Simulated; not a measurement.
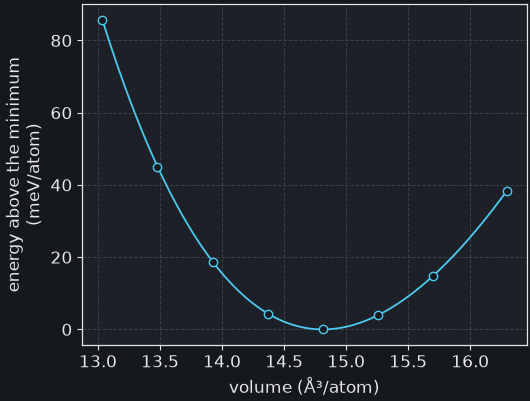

The picture above shows the energy above the minimum against volume.

How it was computed, with an electronic-structure code: third-order Birch-Murnaghan fit to density functional energies at scaled volumes of the given relaxed cell, shape and atoms relaxed at each volume (as far as symmetry leaves them free); energies count from the fitted minimum; plane waves with PAW datasets, Γ-centred k mesh. Level: PBE, no spin polarisation.

For which of these solids was it computed?
A. MgTl, Pm-3m (No. 221)
B. MgCu₄Sn, F-43m (No. 216)
C. BaS₂, C2/c (No. 15)
D. Na₂Te, Fm-3m (No. 225)

Answer. B, MgCu₄Sn: energy above the minimum from 0.0 meV/atom to 85.8 meV/atom, V0 14.81 Å³/atom, B0 100 GPa. The others give: Na₂Te, energy above the minimum from 0.0 meV/atom to 35.4 meV/atom, V0 32.84 Å³/atom, B0 19.1 GPa; MgTl, energy above the minimum from 0.0 meV/atom to 48.6 meV/atom, V0 25.2 Å³/atom, B0 33.2 GPa; BaS₂, energy above the minimum from 0.0 meV/atom to 58.6 meV/atom, V0 29.97 Å³/atom, B0 34.3 GPa.

Time and hardware: 32 of the runs behind this (inputs of 2 to 6 atoms) took 1.5 s to 2.6 min of wall time each (median 28 s), on one thread of Arm Neoverse V1 or Arm Neoverse V2. The hosts were shared, so the times are rough. The program was a development build.
